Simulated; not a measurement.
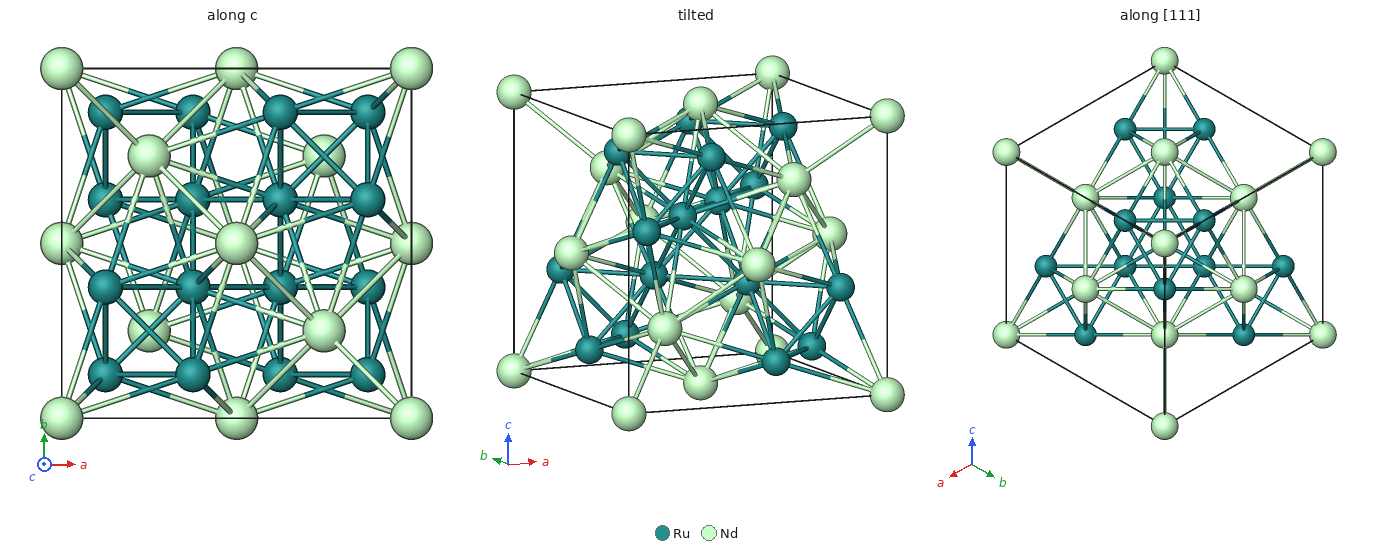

Ball-and-stick drawing of the structure, looking along the c axis, slightly off an axis and along [111]. Thin lines show the conventional unit cell, with boundary atoms drawn in all their periodic places.

Cell dimensions are a = 7.757 Å, b = 7.757 Å, c = 7.757 Å, α = 90.00°, β = 90.00°, γ = 90.00°.

What is the chemical formula?

Answer. NdRu₂. The cell holds 8 Nd, 16 Ru, counting shared atoms by their share.

Determine the space group.

Answer. Fd-3m (No. 227), with Ru on 16d and Nd on 8a.

How many neighbours does Ru have, and of what kind?

Answer. Six Ru and six Nd (about 2.7 Å to Ru, 3.2 Å to Nd).

Does the bonding give isolated units, chains, sheets or a framework?

Answer. The bonds build a three-dimensional framework.

Note that this is a structure as deposited in the Crystallography Open Database, scaled to 104.8 % of the listed volume, and that it hasn't been relaxed. It was run through an electronic-structure code as a DFT input.

At this level of theory the cell isn't at rest (stretched, at -8 GPa), so its distances can differ from those at equilibrium, the more so the softer the solid.

Timing: the run behind this (12 atoms in its input) took 1.7 min (wall time) on 2 threads (processor not recorded). The program was a development build.
